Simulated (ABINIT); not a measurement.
**Electronic-structure run of AlRu (part 4 of 4)**

The same run, continued: AlRu (Pm-3m, 2 atoms in the cell); Kohn-Sham DFT of a periodic cell, PBEsol, PseudoDojo NC SR PBEsol v0.4.1 standard, no spin polarisation (ABINIT 10.8.3); cutoff 1142.88 eV, 9×9×9 k-mesh, fermi-dirac of 0.05 eV. The structure derives from an entry of the Crystallography Open Database.

Geometry of the input (Å; fractional positions):
```
2.9916  0.0000  0.0000
0.0000  2.9916  0.0000
0.0000  0.0000  2.9916
Ru 0.5000  0.5000  0.5000
Al 0.0000  0.0000  0.0000
```

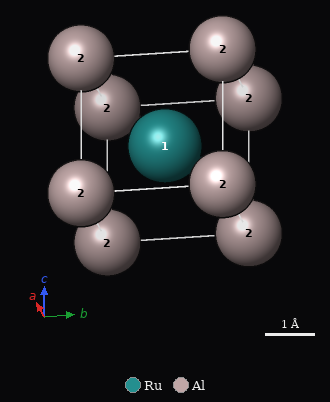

Fig. 1: The structure (spheres-only view of the cell of the calculation, seen at an oblique angle; atoms are numbered from 1 in the order of the input). An atom can appear more than once, as a periodic image.

Summary

| quantity | value |
| --- | --- |
| outcome | converged |
| space group (tolerance 0.01 Å) | Pm-3m (221) |
| electrons treated | 19 |
| free energy | −2813.4077 eV |
| Fermi energy | 12.840 eV |
| gap on the k-point mesh | none (metallic) |
| pressure | −3.25 GPa |
| largest force (length of the vector) | under 0.001 eV/Å |
| hardware | 1 thread of Intel Xeon (Sapphire Rapids), 16 GiB of memory available, shared host |
